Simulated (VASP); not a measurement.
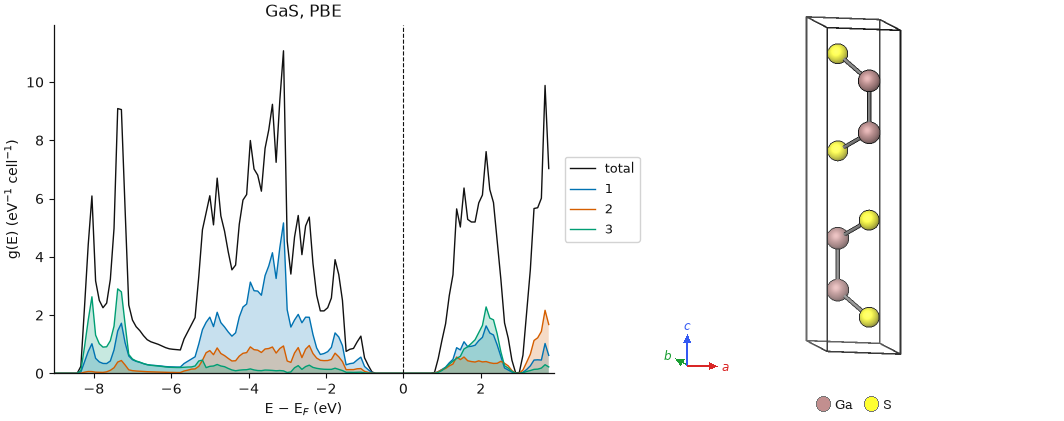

Density of states, beside the structure. Energies are counted from the Fermi level, put mid-gap where there is a gap. The partial curves are projected inside the PAW spheres; the rest of the total lies in parts that aren't drawn and between the spheres.

Structure: GaS, space group P6_3/mmc (No. 194), 8 atoms in the cell; a = 3.585 Å, c = 15.500 Å (hexagonal axes).

Computed with VASP 6.6.1: PBE with TS dispersion, VASP PAW PBE potentials, release 54 (Ga_d, S), no spin polarisation, no spin-orbit coupling, 9×9×2 k mesh in the self-consistent step, 520 eV cutoff.

Assign each number in the legend. The candidates: Ga p, Ga s, S p.

Answer. 1 is S p; 2 is Ga p; 3 is Ga s.

Metal or insulator, going by the density of states?

Answer. There is a gap; over the k points computed it is 1.59 eV.

The density of states was taken on a 14×14×3 mesh with the tetrahedron method. LDA, GGA and most meta-GGA functionals understate gaps.

The VASP run behind this (8 atoms in its input) needed 5.6 min of wall time on one MPI rank of Intel Xeon Platinum 8559C (Emerald Rapids). The command was `mpirun -np 1 vasp_std > vasp.out`. The host was shared with other jobs.
